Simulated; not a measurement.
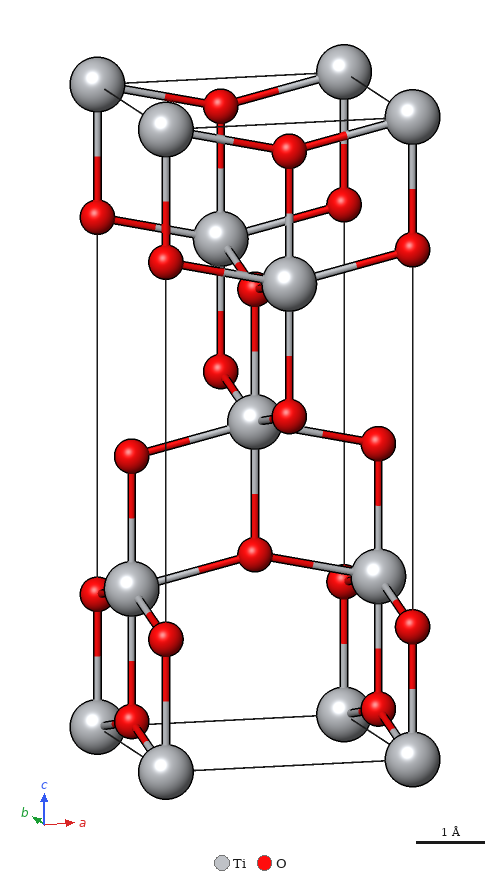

Ball-and-stick representation of a periodic structure, projected slightly off an axis. The frame is the conventional unit cell; atoms at its boundary are shown with their periodic copies. Cell: a = 3.80 Å, b = 3.80 Å, c = 9.70 Å, α = 90.00°, β = 90.00°, γ = 90.00°.

The initial geometry was a measured structure from the Crystallography Open Database. Earlier steps of the study may have refined or changed the cell and positions. It was run through an electronic-structure code as a DFT input.

Q: Caption:

A: The stoichiometry is TiO$_{2}$. The symmetry is that of I4_1/amd (No. 141), on a body-centred tetragonal lattice. Its structure type: anatase. In the cell are 4 Ti, 8 O, which makes 4 formula units. Around each Ti lie six O at about 1.9 to 2.0 Å. The neighbours of O are three Ti at about 1.9 to 2.0 Å. Some metal-metal contacts may not be counted. The bonds build a three-dimensional framework.

The calculation used an electronic-structure code, DFT PBEsol, scalar-relativistic, plane waves, PAW, with an energy cutoff of 420 eV, k-points about 0.23 Å⁻¹ apart, Gaussian smearing of 0.02 eV, no spin polarisation.

Q: How large a gap does the method give, if there is one?

A: A semiconductor at this level, with a gap of 2.08 eV, indirect.

Q: List the Bader charges.

A: Ti +2.26 e; O -1.13 e.

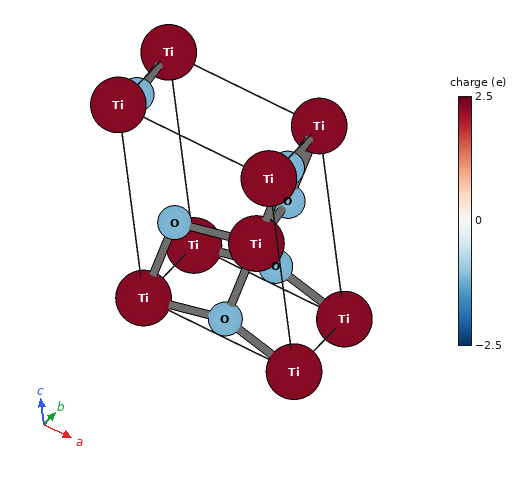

The atoms coloured by those charges. The run's cell of 6 atoms is drawn in a reduced setting, so axes and origin can differ from the first picture.

Q: Do the forces and the stress vanish for this geometry?

A: No. The largest force is 0.10 eV/Å, on O. The pressure is -5.9 GPa, so the cell would contract.

The PBEsol single point behind this (6 atoms in its input) took 32 s on 2 threads of Intel Xeon 6975P-C (Granite Rapids), with a peak memory of 0.72 GiB. Launch command: `dft run input.yaml --threads 2 --pin off --max-ram 5120MiB --backend cpu --events-out ev --progress --plain --runs-dir out`. The host was shared, and the program was a development build.
